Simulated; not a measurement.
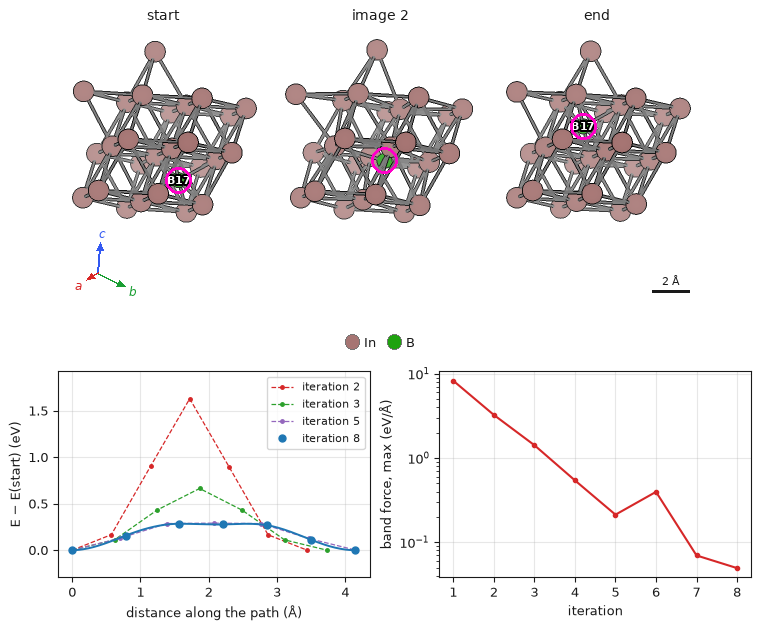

A search for the minimum-energy path of a defect cell of composition In16B (17 atoms in the cell) by the nudged elastic band. Images are numbered from 0 (start) to 6 (end). The plot follows the band through its iterations. Style: ball-and-stick. Shown: the atoms within 5.9 Å of the middle of the path, slightly off an axis. The moving atom is ringed, with any periodic copies. Bonds to atoms that aren't drawn are left out.

The calculation used an electronic-structure code, DFT PBE, scalar-relativistic, plane waves, PAW. Settings: plane-wave cutoff 420 eV; k-point mesh 4 × 4 × 4; Gaussian smearing 0.1 eV; 5 movable images; climbing image.

Question: How did the profile develop, and is the result final?

Answer: The run is converged, with reservations. The band converged in 8 iterations. The largest component of the band force went from 8.2 to 0.049 eV/Å. The climbing image converged on the top of the path. Its curvatures weren't checked. The first iteration put the highest image at 4.732 eV. The two ends have the same energy, and the highest point, image 2, lies 0.285 eV above the start.

Limits of the set-up: the periodic images lie only 8.3 Å apart, so the values are limited by the cell's size.

Timing: the PBE path search behind this (17 atoms in its input) took 37 min (wall time) on 4 threads of Arm Neoverse V2, with a peak memory of 5.7 GiB. The command was `dft run input.yaml --threads 4 --pin off --max-ram 8192MiB --backend cpu --events-out ev --progress --plain --runs-dir out`. The host was shared with other jobs. The program was a development build.
